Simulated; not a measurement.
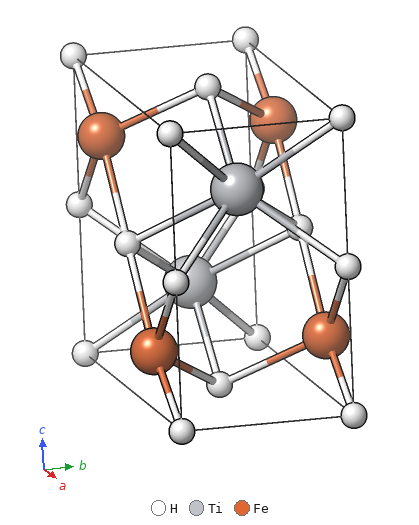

A ball-and-stick rendering, viewed slightly off an axis. The conventional unit cell is outlined; an atom on or near a face, edge or corner is repeated at each equivalent position. Cell: a = 4.64 Å, b = 2.80 Å, c = 4.65 Å, α = 90.00°, β = 97.05°, γ = 90.00°.

The geometry is that of a structure as deposited in the Crystallography Open Database, scaled to 96.2 % of the listed volume, without relaxation. It went into a calculation with the program.

Summary of the structure:

Answer. It has the composition TiFeH$_{2}$. The atoms follow space group P2/m (No. 10); the Bravais lattice is primitive monoclinic. In the cell are 2 Ti, 2 Fe, 4 H, which makes 2 formula units.

Level of theory: DFT, PAW plane waves, PBE, spin-orbit. Settings were E_cut = 420 eV, k-points about 0.37 Å⁻¹ apart, Fermi-Dirac smearing of 0.032 eV, spinor wavefunctions.

Which atoms carry magnetic moments in this run, and how do they order?

Answer. The state reached is antiferromagnetic. Sizes: Fe 0.9 μB; net moment 0.0 μB in the run's cell of 8 atoms.

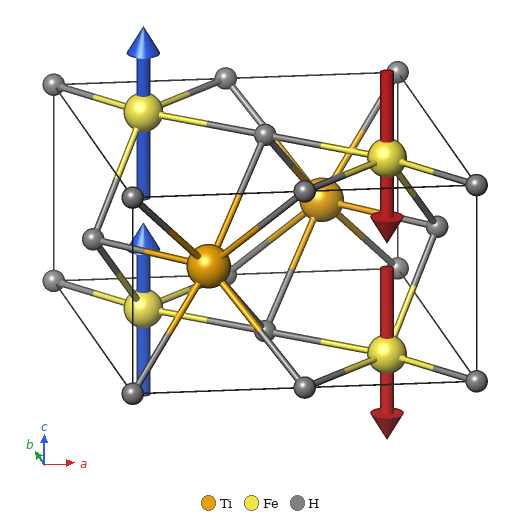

Site moments above 0.25 μB as arrows, small induced ones on non-metal atoms left out (red along the largest or up, blue against, purple across). The run's cell of 8 atoms is drawn, so axes and origin can differ from the first picture.

Is the electronic structure metallic or gapped?

Answer. No gap: in this calculation bands cross the Fermi level.

Can this geometry be taken as optimised?

Answer. No. The largest force is 1.56 eV/Å, on Fe. The pressure is 3.3 GPa, so the cell would expand.

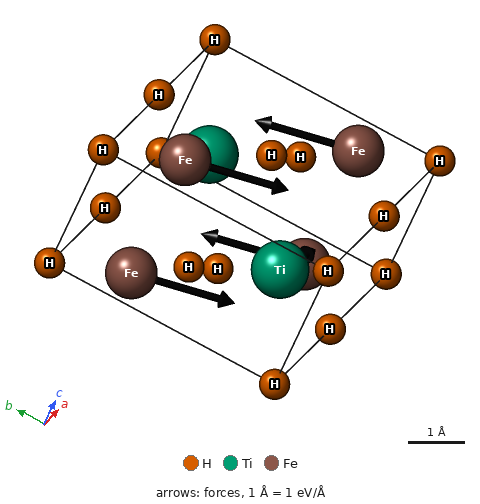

The forces as arrows. The run's cell of 8 atoms is drawn, so axes and origin can differ from the first picture.

The run behind this (8 atoms in its input) took 4.3 min on 4 threads (processor not recorded). The program was a development build.
